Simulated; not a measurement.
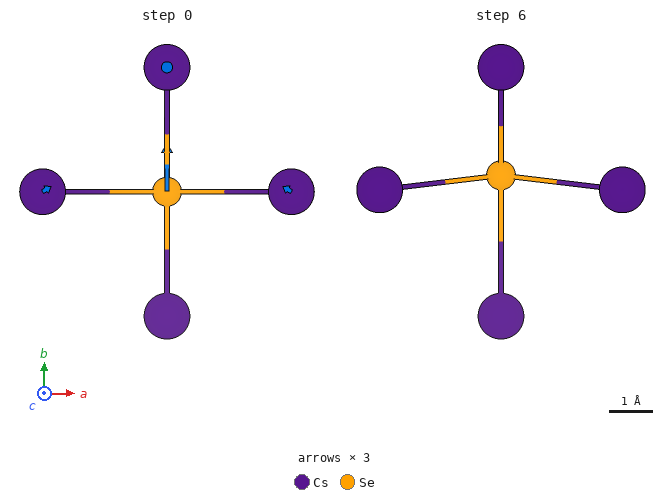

The structure of a defect cell of composition Cs15Se8 (cell charge −1) (started half-way along a vacancy jump, in the symmetry of that start) before (left) and after (right) a relaxation, at one scale. The blue arrows give the displacements, 3 times their true length.

A ball-and-stick model of the atoms within 5.8 Å of the atom that moves most (axes of the conventional cell (2 times the calculation's cell) (origin shifted)), seen along the c axis. Lengths and directions refer to the drawn axes.

Level of theory: DFT PBEsol, scalar-relativistic, plane waves, PAW. Settings: plane-wave cutoff 420 eV; k-point mesh 3 × 3 × 3; occupations gaussian; smearing width 0.05 eV; no spin polarisation; atoms relaxed in a fixed cell; force threshold 0.02 eV/Å; at most 60 steps.

**Summarise the run.**

After 5 accepted moves (6 points after the start) the energy has fallen by 0.751 eV per cell of the calculation. The largest force component goes from 1.7 to 0.0039 eV/Å. 1 step only repeated the SCF at the same geometry. The largest moves, 0.39 Å, are those of Se atoms. Largest moves by element: Se 0.39 Å, Cs 0.24 Å. The cell doesn't change. Among the contacts that change: Cs–Se 2.931 → 3.318 Å, Cs–Se 3.589 → 3.416 Å, Cs–Se 3.589 → 3.558 Å. Cost: 11 min on 4 threads of Intel(R) Xeon(R) Processor @ 2.50GHz (Skylake/Cascade Lake), on a shared host, peak memory 4.4 GiB.

Limits of the set-up: the cell is charged, on a uniform background, and energies carry no finite-size correction.
